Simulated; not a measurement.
System Ge (space group P6_3/mmc, No. 194); source of the atomic positions: the geometry relaxed with the program, DFT PBE, scalar-relativistic, plane waves, PAW.

```
Ge
1.0
     4.05816    0.00000    0.00000
    -2.02908    3.51447    0.00000
     0.00000    0.00000    6.69253
Ge
4
Direct
  0.66667 0.33333 0.06279
  0.33333 0.66667 0.56279
  0.66667 0.33333 0.43721
  0.33333 0.66667 0.93721
```

Describe the stacking along c, with columns A (0, 0), B (1/3, 2/3), C (2/3, 1/3) of the hexagonal mesh.

Ge(C) – Ge(C) – Ge(B) – Ge(B) (four layers in 6.69 Å).

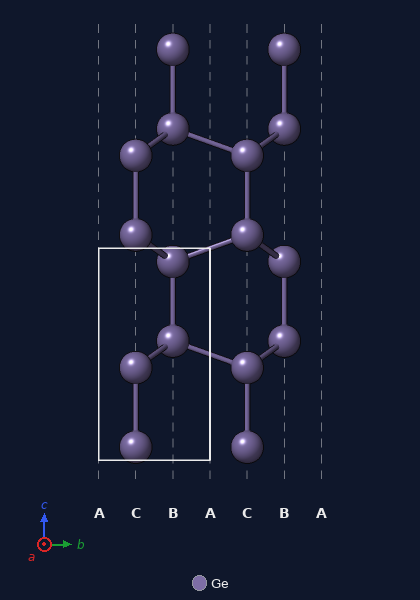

Projection along an edge of the hexagonal mesh, stacking direction c upwards. The dashed lines mark the three columns A (0, 0), B (1/3, 2/3) and C (2/3, 1/3). The sequence starts with the first layer at or above the cell's origin.

A run of the PBE cell relaxation behind this (4 atoms in its input) took 22 s of wall time on one thread of Arm Neoverse V2. The host was shared, and the program was a development build.
